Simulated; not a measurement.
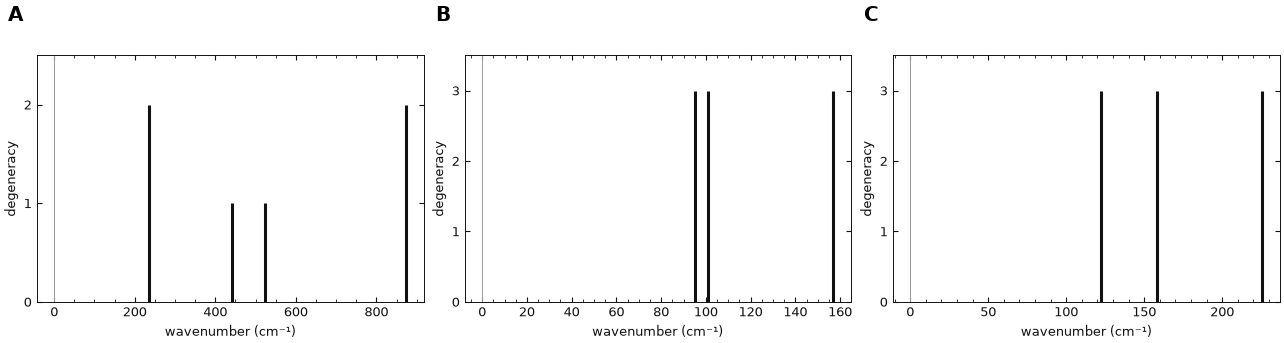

Each panel shows the zone-centre optical phonon frequencies (the three acoustic modes are left out) for one of these solids: B₂W, P6/mmm (No. 191), 8.5 Å³/atom; InAg₃, Pm-3m (No. 221), 17.4 Å³/atom; ScPt₃, Pm-3m (No. 221), 15.4 Å³/atom.

Calculation: harmonic phonon frequencies at the zone centre with atoms at rest in the given cell, without the long-range term of polar modes, the three translations left out, imaginary frequencies are negative; plane waves with PAW datasets, Γ-centred k mesh. Level: LDA, no spin polarisation.

Question: Which panel belongs to which solid?

Answer: A is B₂W (modes from 234.3 to 874.6 cm⁻¹); B is InAg₃ (modes from 95.1 to 156.9 cm⁻¹); C is ScPt₃ (modes from 122.3 to 225.8 cm⁻¹).

For B₂W, limits of the calculation: metal sensitive to the k mesh.

For InAg₃, limits of the calculation: metal sensitive to the k mesh.

For ScPt₃, limits of the calculation: metal sensitive to the k mesh.

Cost: 3 timed runs behind this (LDA phonon) took 90 s to 3.7 min of wall time each, on one thread of Arm Neoverse V1 or Arm Neoverse V2. The hosts were shared, and the program was a development build.
